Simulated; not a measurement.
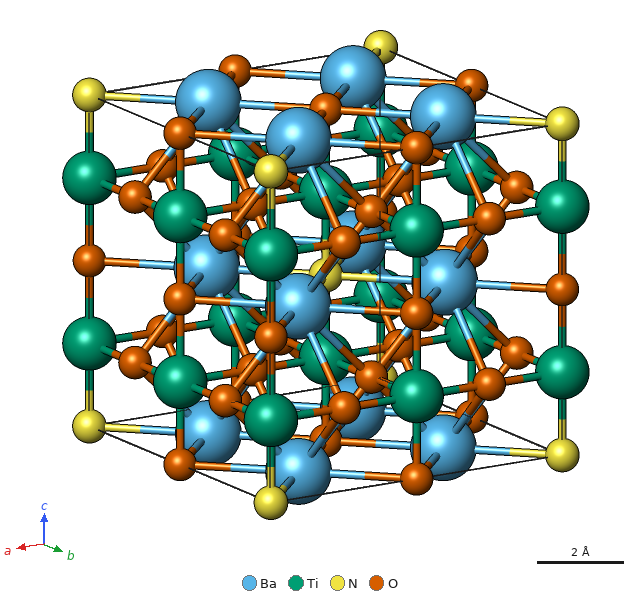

The crystal in a ball-and-stick representation, seen from a general direction. One conventional unit cell is outlined, and atoms on its boundary appear in each equivalent place.

The composition is Ba4Ti4NO11.

To which atoms is each O bonded?

Answer. Four Ba and two Ti in a distorted octahedral arrangement (about 2.8 Å to Ba, 2.0 Å to Ti).

What is N bonded to?

Answer. Four Ba and two Ti in a distorted octahedral arrangement (about 2.8 Å to Ba, 2.0 Å to Ti).

Does the bonding give isolated units, chains, sheets or a framework?

Answer. The bonds build a three-dimensional framework.

Its origin is a structure as deposited in the Crystallography Open Database, repeated into a supercell with a point defect put in. The atoms were relaxed in a fixed cell with the program, DFT, PBE, plane-wave PAW, scalar-relativistic.

Run time: the run behind this (20 atoms in its input) took 1.9 min of wall time on one thread of Intel Xeon Platinum 8488C (Sapphire Rapids), with a peak memory of 0.88 GiB. The host was shared, and the program was a development build.
